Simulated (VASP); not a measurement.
## Run report: GeSi, optical-spectrum calculation (part 2 of 4)

Continued. System: GeSi (P6₃mc, 4 atoms in the cell). Method: Kohn-Sham DFT of a periodic cell, PBEsol with D3, spin-orbit coupling, VASP PAW PBE potentials, hard, no spin polarisation (VASP 6.6.1); cutoff 900 eV, 6×6×3 k-mesh, Gaussian smearing of 0.05 eV. The structure derives from a Materials Project entry.

Geometry of the input (Å; fractional positions):
```
3.9045  0.0000  0.0000
-1.9522  3.3814  0.0000
0.0000  0.0000  6.4508
Ge 0.3333  0.6667  0.0004
Ge 0.6667  0.3333  0.5004
Si 0.3333  0.6667  0.3746
Si 0.6667  0.3333  0.8746
```

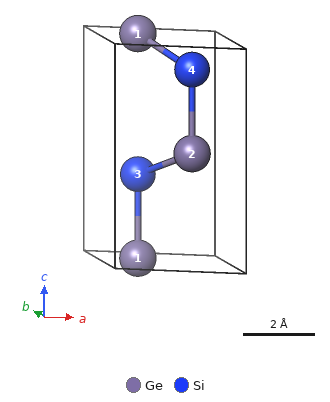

*The input geometry (ball-and-stick view of the cell of the calculation, seen slightly off an axis; atoms are numbered from 1 in the order of the input).*

## Parts of OUTCAR, continued
```
 k-point     3 :       0.3333   -0.0000    0.0000
  band No.  band energies     occupation
      1     -18.8540      1.00000
      2     -18.8532      1.00000
      3     -18.8525      1.00000
      4     -18.8508      1.00000
      5     -18.8486      1.00000
      6     -18.8484      1.00000
      7     -18.8480      1.00000
      8     -18.8472      1.00000
      9     -18.2820      1.00000
     10     -18.2816      1.00000
     11     -18.2791      1.00000
     12     -18.2764      1.00000
     13     -18.2667      1.00000
     14     -18.2657      1.00000
     15     -18.2649      1.00000
     16     -18.2640      1.00000
     17     -18.2626      1.00000
     18     -18.2619      1.00000
     19     -18.2600      1.00000
     20     -18.2593      1.00000
     21      -5.4406      1.00000
     22      -5.4404      1.00000
     23      -3.3171      1.00000
     24      -3.3162      1.00000
     25      -1.7194      1.00000
     26      -1.6972      1.00000
     27       1.0300      1.00000
     28       1.0609      1.00000
     29       1.1500      1.00000
     30       1.1788      1.00000
     31       3.1301      1.00000
     32       3.1319      1.00000
     33       3.8703      1.00000
     34       3.9118      1.00000
     35       4.7719      1.00000
     36       4.7727      1.00000
     37       6.6471      0.00000
     38       6.6568      0.00000
     39       8.2223      0.00000
     40       8.2299      0.00000
     41       9.3036      0.00000
     42       9.3415      0.00000
     43       9.3903      0.00000
     44       9.3956      0.00000
     45       9.4760      0.00000
     46       9.4852      0.00000
     47      12.4622      0.00000
     48      12.4794      0.00000

 k-point     4 :       0.5000   -0.0000    0.0000
  band No.  band energies     occupation
      1     -18.8535      1.00000
      2     -18.8535      1.00000
      3     -18.8515      1.00000
      4     -18.8515      1.00000
      5     -18.8476      1.00000
      6     -18.8476      1.00000
      7     -18.8471      1.00000
      8     -18.8471      1.00000
      9     -18.2816      1.00000
     10     -18.2816      1.00000
     11     -18.2771      1.00000
     12     -18.2771      1.00000
     13     -18.2660      1.00000
     14     -18.2660      1.00000
     15     -18.2649      1.00000
     16     -18.2649      1.00000
     17     -18.2614      1.00000
     18     -18.2614      1.00000
     19     -18.2582      1.00000
     20     -18.2582      1.00000
     21      -4.5565      1.00000
     22      -4.5565      1.00000
     23      -3.1025      1.00000
     24      -3.1025      1.00000
     25      -2.0032      1.00000
     26      -2.0032      1.00000
     27      -0.3866      1.00000
     28      -0.3866      1.00000
     29       1.2537      1.00000
     30       1.2537      1.00000
     31       2.8437      1.00000
     32       2.8437      1.00000
     33       2.9954      1.00000
     34       2.9954      1.00000
     35       4.4913      1.00000
     36       4.4913      1.00000
     37       6.3711      0.00001
     38       6.3711      0.00001
     39       7.9744      0.00000
     40       7.9744      0.00000
     41       9.2092      0.00000
     42       9.2092      0.00000
     43       9.3334      0.00000
     44       9.3334      0.00000
     45      10.2129      0.00000
     46      10.2129      0.00000
     47      11.7354      0.00000
     48      11.7354      0.00000

 k-point     5 :       0.1667    0.1667    0.0000
  band No.  band energies     occupation
      1     -18.8542      1.00000
      2     -18.8531      1.00000
      3     -18.8525      1.00000
      4     -18.8507      1.00000
      5     -18.8495      1.00000
      6     -18.8487      1.00000
      7     -18.8478      1.00000
      8     -18.8478      1.00000
      9     -18.2830      1.00000
     10     -18.2807      1.00000
     11     -18.2799      1.00000
     12     -18.2763      1.00000
     13     -18.2668      1.00000
     14     -18.2658      1.00000
     15     -18.2642      1.00000
     16     -18.2637      1.00000
     17     -18.2637      1.00000
     18     -18.2615      1.00000
     19     -18.2612      1.00000
     20     -18.2602      1.00000
     21      -5.7207      1.00000
     22      -5.7206      1.00000
     23      -3.5762      1.00000
     24      -3.5742      1.00000
     25      -1.4657      1.00000
     26      -1.4446      1.00000
     27       1.3880      1.00000
     28       1.4372      1.00000
     29       1.9524      1.00000
     30       1.9701      1.00000
     31       2.5719      1.00000
     32       2.5793      1.00000
     33       4.3313      1.00000
     34       4.3400      1.00000
     35       4.4494      1.00000
     36       4.4761      1.00000
     37       8.1594      0.00000
     38       8.1631      0.00000
     39       8.5671      0.00000
     40       8.5723      0.00000
     41       8.8770      0.00000
     42       8.9343      0.00000
     43       9.2980      0.00000
     44       9.3182      0.00000
     45      10.4621      0.00000
     46      10.4938      0.00000
     47      10.7155      0.00000
     48      10.7219      0.00000

 [... the levels of 15 k-points are left out ...]

 k-point    21 :      -0.3333   -0.3333   -0.3333
  band No.  band energies     occupation
      1     -18.8531      1.00000
      2     -18.8523      1.00000
      3     -18.8523      1.00000
      4     -18.8513      1.00000
      5     -18.8489      1.00000
      6     -18.8489      1.00000
      7     -18.8453      1.00000
      8     -18.8453      1.00000
      9     -18.2819      1.00000
     10     -18.2780      1.00000
     11     -18.2777      1.00000
     12     -18.2777      1.00000
     13     -18.2655      1.00000
     14     -18.2655      1.00000
     15     -18.2642      1.00000
     16     -18.2642      1.00000
     17     -18.2625      1.00000
     18     -18.2607      1.00000
     19     -18.2591      1.00000
     20     -18.2591      1.00000
     21      -3.4946      1.00000
     22      -3.4938      1.00000
     23      -3.4889      1.00000
     24      -3.4889      1.00000
     25      -1.6050      1.00000
     26      -1.5966      1.00000
     27      -1.5771      1.00000
     28      -1.5771      1.00000
     29       1.1003      1.00000
     30       1.1003      1.00000
     31       1.9636      1.00000
     32       1.9636      1.00000
     33       3.4245      1.00000
     34       3.4661      1.00000
     35       3.4662      1.00000
     36       3.4662      1.00000
     37       8.0254      0.00000
     38       8.0550      0.00000
     39       8.0550      0.00000
     40       8.0582      0.00000
     41       8.3750      0.00000
     42       8.3750      0.00000
     43      11.1850      0.00000
     44      11.1850      0.00000
     45      11.6238      0.00000
     46      11.6594      0.00000
     47      11.6907      0.00000
     48      11.6907      0.00000
 [bands above 48 left out]

------------------------ aborting loop because EDIFF is reached ----------------------------------------

 Edisp (eV)   -0.51070

 E8    (eV) :    -0.3046

  FORCE on cell =-STRESS in cart. coord.  units (eV):
  Direction    XX          YY          ZZ          XY          YZ          ZX
  --------------------------------------------------------------------------------------
  -------------------------------------------------------------------------------------
  Total      -0.40295    -0.40295    -0.43785     0.00000     0.00000     0.00000
  in kB      -7.58048    -7.58048    -8.23705     0.00000     0.00000     0.00000
  external pressure =       -7.80 kB  Pullay stress =        0.00 kB

 VOLUME and BASIS-vectors are now :
 -----------------------------------------------------------------------------
  energy-cutoff  :      900.00
  volume of cell :       85.17
      direct lattice vectors                 reciprocal lattice vectors
     3.904451299  0.000000000  0.000000000     0.256117934  0.147869758  0.000000000
    -1.952225649  3.381354012  0.000000000     0.000000000  0.295739516  0.000000000
     0.000000000  0.000000000  6.450783000     0.000000000  0.000000000  0.155019941

 POSITION                                       TOTAL-FORCE (eV/Angst)
 -----------------------------------------------------------------------------------
     -0.00000      2.25424      0.00253         0.000000      0.000000      0.023035
      1.95223      1.12712      3.22792        -0.000000     -0.000000      0.023035
     -0.00000      2.25424      2.41651         0.000000     -0.000000     -0.023035
      1.95223      1.12712      5.64190         0.000000      0.000000     -0.023035
 -----------------------------------------------------------------------------------
    total drift:                               -0.000000      0.000000      0.000994

  FREE ENERGIE OF THE ION-ELECTRON SYSTEM (eV)
  ---------------------------------------------------
  free  energy   TOTEN  =       -21.7136760805 eV

  energy  without entropy=      -21.7136758721  energy(sigma->0) =      -21.71367598

 electrical conductivity sigma (Mega S m-1) (frequency dependency in vasprun.xml)
  --------------------------------------------------------------------------------------
       0.000       0.000       0.000
       0.000       0.000       0.000
       0.000       0.000       0.000

  frequency dependent IMAGINARY DIELECTRIC FUNCTION (independent particle, no local field effects) density-density
     E(ev)      X         Y         Z        XY        YZ        ZX
  --------------------------------------------------------------------------------------------------------------
     0.00000    -0.00000    -0.00000    -0.00000     0.00000    -0.00000     0.00000
     0.70472     0.00000     0.00000     0.00000    -0.00000     0.00000     0.00000
     1.40943    13.78840    13.78840     0.69946    -0.00000    -0.00000    -0.00000
     2.11415    22.49855    22.49855     0.41317    -0.00000     0.00000    -0.00000
     2.81887     0.23604     0.23604     2.35856    -0.00000     0.00000     0.00000
     3.52359   109.54121   109.54121    11.95329    -0.00000    -0.00000     0.00000
     4.22830    13.62696    13.62696    32.36975    -0.00000     0.00000    -0.00000
     4.93302     7.68825     7.68825     7.24276    -0.00000     0.00000     0.00000
     5.63774     7.78057     7.78057     6.50329    -0.00000     0.00000     0.00000
     6.34246     8.92051     8.92051     8.12010    -0.00000     0.00000     0.00000
     7.04717     4.44173     4.44173     2.27442     0.00000     0.00000    -0.00000
     7.75189     0.75068     0.75068     0.87242    -0.00000     0.00000     0.00000
     8.45661     1.17806     1.17806     0.78010    -0.00000     0.00000    -0.00000
     9.16133     0.76614     0.76614     0.98678    -0.00000     0.00000    -0.00000
     9.86604     0.56197     0.56197     2.01610    -0.00000     0.00000     0.00000
    10.57076     1.90946     1.90946     1.02716    -0.00000     0.00000     0.00000
    11.27548     0.44098     0.44098     1.01092    -0.00000    -0.00000     0.00000
    11.98020     0.28743     0.28743     0.57360     0.00000     0.00000     0.00000
    12.68491     0.10015     0.10015     0.15900    -0.00000    -0.00000     0.00000
    13.38963     0.43360     0.43360     0.18915    -0.00000     0.00000     0.00000
    14.09435     0.30558     0.30558     0.45976    -0.00000     0.00000     0.00000
    14.79907     0.20736     0.20736     0.58657    -0.00000     0.00000    -0.00000
    15.50378     0.33859     0.33859     0.21101    -0.00000     0.00000     0.00000
    16.20850     0.15494     0.15494     0.09637    -0.00000     0.00000     0.00000
    16.91322     0.07244     0.07244     0.08117    -0.00000     0.00000     0.00000
    17.61794     0.07552     0.07552     0.05738    -0.00000     0.00000     0.00000
    18.32265     0.06630     0.06630     0.07261    -0.00000    -0.00000     0.00000
    19.02737     0.11343     0.11343     0.09958    -0.00000    -0.00000     0.00000
    19.73209     0.07898     0.07898     0.07217    -0.00000     0.00000     0.00000
    20.43681     0.05550     0.05550     0.05832    -0.00000    -0.00000    -0.00000
    21.14152     0.03647     0.03647     0.03540    -0.00000     0.00000     0.00000
    21.84624     0.05785     0.05785     0.07132    -0.00000     0.00000     0.00000
    22.55096     0.03254     0.03254     0.03740    -0.00000    -0.00000    -0.00000
    23.25568     0.03961     0.03961     0.02114    -0.00000     0.00000     0.00000
    23.96039     0.04960     0.04960     0.04191    -0.00000    -0.00000    -0.00000
    24.66511     0.04043     0.04043     0.06266    -0.00000     0.00000     0.00000
    25.36983     0.04208     0.04208     0.03144    -0.00000     0.00000     0.00000
    26.07455     0.06327     0.06327     0.05129    -0.00000     0.00000     0.00000
    26.77926     0.02742     0.02742     0.03482    -0.00000     0.00000    -0.00000
    27.48398     0.05204     0.05204     0.04742    -0.00000     0.00000     0.00000
    28.18870     0.13069     0.13069     0.12788    -0.00000     0.00000     0.00000
    28.89342     0.08245     0.08245     0.11099    -0.00000    -0.00000     0.00000
    29.59813     0.03482     0.03482     0.03288    -0.00000     0.00000     0.00000
    30.30285     0.03667     0.03667     0.03926    -0.00000     0.00000     0.00000
    31.00757     0.04206     0.04206     0.04850     0.00000     0.00000     0.00000
    31.71229     0.05413     0.05413     0.06170     0.00000     0.00000     0.00000
    32.41700     0.09610     0.09610     0.08296    -0.00000     0.00000     0.00000
    33.12172     0.04324     0.04324     0.04004     0.00000     0.00000     0.00000
    33.82644     0.05266     0.05266     0.04724    -0.00000    -0.00000     0.00000
    34.53116     0.05227     0.05227     0.05913    -0.00000     0.00000     0.00000
    35.23587     0.06065     0.06065     0.07330     0.00000     0.00000     0.00000
    35.94059     0.03690     0.03690     0.03907    -0.00000     0.00000    -0.00000
    36.64531     0.05430     0.05430     0.05874    -0.00000     0.00000     0.00000
    37.35003     0.05457     0.05457     0.05099     0.00000    -0.00000     0.00000
    38.05474     0.06025     0.06025     0.04736    -0.00000     0.00000     0.00000
    38.75946     0.01762     0.01762     0.01865    -0.00000    -0.00000    -0.00000
    39.46418     0.02253     0.02253     0.01899    -0.00000    -0.00000     0.00000
    40.16890     0.03153     0.03153     0.04352    -0.00000     0.00000    -0.00000
    40.87361     0.03327     0.03327     0.04178    -0.00000     0.00000     0.00000
    41.57833     0.00504     0.00504     0.00410     0.00000     0.00000     0.00000
    42.28305     0.04277     0.04277     0.03990    -0.00000     0.00000     0.00000
    42.98777     0.05003     0.05003     0.05460    -0.00000     0.00000     0.00000
    43.69248     0.02572     0.02572     0.02238    -0.00000     0.00000    -0.00000
    44.39720     0.01932     0.01932     0.03369    -0.00000     0.00000    -0.00000
    45.10192     0.03243     0.03243     0.02519    -0.00000     0.00000     0.00000
    45.80664     0.01721     0.01721     0.01628    -0.00000     0.00000    -0.00000
    46.51135     0.02542     0.02542     0.03358    -0.00000    -0.00000     0.00000
    47.21607     0.02381     0.02381     0.01938    -0.00000     0.00000     0.00000
    47.92079     0.02198     0.02198     0.02511     0.00000     0.00000     0.00000
    48.62551     0.03444     0.03444     0.02307    -0.00000     0.00000     0.00000
    49.33022     0.02538     0.02538     0.02514    -0.00000    -0.00000    -0.00000
    50.03494     0.06887     0.06887     0.06693    -0.00000     0.00000     0.00000
    50.73966     0.02326     0.02326     0.01908     0.00000     0.00000     0.00000
    51.44438     0.04373     0.04373     0.05954    -0.00000     0.00000     0.00000
    52.14909     0.02018     0.02018     0.00973    -0.00000    -0.00000     0.00000
    52.85381     0.05362     0.05362     0.04686    -0.00000     0.00000     0.00000
    53.55853     0.03621     0.03621     0.04675    -0.00000     0.00000     0.00000
    54.26325     0.02243     0.02243     0.03094    -0.00000     0.00000     0.00000
    54.96796     0.02204     0.02204     0.01758    -0.00000     0.00000     0.00000
    55.67268     0.03592     0.03592     0.02613    -0.00000     0.00000     0.00000
    56.37740     0.01050     0.01050     0.00925     0.00000    -0.00000     0.00000
    57.08212     0.00173     0.00173     0.00101    -0.00000     0.00000     0.00000
    57.78683     0.00072     0.00072     0.00093     0.00000     0.00000     0.00000
    58.49155     0.00008     0.00008     0.00006    -0.00000     0.00000     0.00000
    59.19627     0.00000     0.00000     0.00000    -0.00000     0.00000     0.00000
    59.90099     0.00000     0.00000     0.00000    -0.00000     0.00000     0.00000
    60.60570     0.00000     0.00000     0.00000    -0.00000     0.00000     0.00000
    61.31042     0.00000     0.00000     0.00000    -0.00000     0.00000     0.00000
    62.01514     0.00000     0.00000     0.00000    -0.00000     0.00000     0.00000
    62.71986     0.00000     0.00000     0.00000    -0.00000     0.00000     0.00000
    63.42457     0.00000     0.00000     0.00000    -0.00000     0.00000     0.00000
    64.12929     0.00000     0.00000     0.00000    -0.00000     0.00000     0.00000
    64.83401     0.00000     0.00000     0.00000    -0.00000     0.00000     0.00000
    65.53873     0.00000     0.00000     0.00000    -0.00000     0.00000     0.00000
    66.24344     0.00000     0.00000     0.00000    -0.00000     0.00000     0.00000
    66.94816     0.00000     0.00000     0.00000    -0.00000     0.00000     0.00000
    67.65288     0.00000     0.00000     0.00000    -0.00000     0.00000     0.00000
    68.35760     0.00000     0.00000     0.00000    -0.00000     0.00000     0.00000
    69.06231     0.00000     0.00000     0.00000    -0.00000     0.00000     0.00000
```

Run time: the VASP run behind this (4 atoms in its input) took 19 min on one MPI rank of Intel Xeon Platinum 8488C (Sapphire Rapids). The command was `mpirun -np 1 vasp_ncl > vasp.out`. The host was shared with other jobs.
